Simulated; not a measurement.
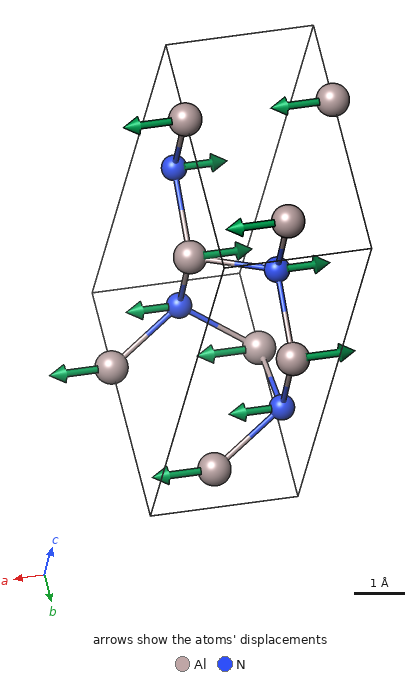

The lowest mode of a crystal of AlN, space group P6₃mc (No. 186), at the zone centre of a doubled cell. The green arrows give the relative displacements of the atoms. The picture is a ball-and-stick view of the cell of the calculation, seen from a free direction.

Level of theory: DFT r2SCAN, scalar-relativistic, plane waves, PAW. Settings: plane-wave cutoff 500 eV; k-point mesh 8 × 8 × 8; occupations gaussian; smearing width 0.05 eV; no spin polarisation.

Frequencies are those without the non-analytic (LO–TO) term.

### Is the structure stable against all modes at this point?

Yes: this softest mode has a real frequency, and so have all others here. That speaks for this wave vector alone: the rest of the zone isn't judged here. This is a doubly degenerate mode (one member of the set is drawn) at 7.48 THz, the lowest level (the three translations aside). All motion is along a of the drawn cell; atoms of one kind move against one another, with no net shift of any sublattice; it mainly bends the Al–N bonds; the kinetic energy is shared as Al 71 %, N 29 %. It repeats in both halves of the doubled cell: it is a zone-centre mode of the crystal.

A run of the r2SCAN phonon calculation behind this took 5.8 min on 2 threads of Arm Neoverse V2, with a peak memory of 1.2 GiB. The command was `dft run input.yaml --threads 2 --pin off --max-ram 5120MiB --backend cpu --events-out ev --progress --plain --runs-dir out`. The host was shared with other jobs. The program was a development build.
